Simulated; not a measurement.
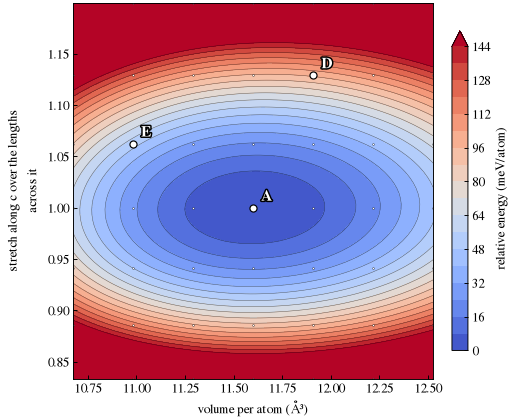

ZrO₂ (Pca2_1, No. 29; 12 atoms in the cell). The energy is mapped over volume and the cell's shape. First axis: volume per atom. Second axis: stretch along c over the lengths across it, relative to the relaxed cell. Nothing is relaxed (fractional coordinates fixed). Grid: 7 × 7 points. Points are written as (first, second). Energies are in meV/atom, from the lowest grid point. Level of theory: DFT PBE, scalar-relativistic, plane waves, PAW. Settings: cutoff 520 eV, k-mesh 6×6×6, gaussian smearing 0.05 eV, no spin polarisation.

The picture shows filled contours, dots at the grid points, one colour for all values above the top of the scale, lettered points. Between grid points the surface is interpolated.

**Is E the lowest point of the computed grid?**

No. E lies 52 meV/atom above the lowest grid point, which is at (11.60 Å³, 1.000).

**What kind of point is each of A, D, E: minimum, saddle, maximum or slope?**

A: minimum; D: on a slope; E: on a slope. (In these two coordinates alone; a stationary point may lie a little off the grid point.)

PAW datasets: the set soft_1.

The run behind this (12 atoms in its input) needed 28 min (wall time) on 4 threads of Arm Neoverse N1. Command: `dft run input.yaml --threads 4 --pin off --max-ram 8192MiB --backend cpu --events-out ev --progress --plain --runs-dir out`. The host was shared with other jobs. The program was a development build.
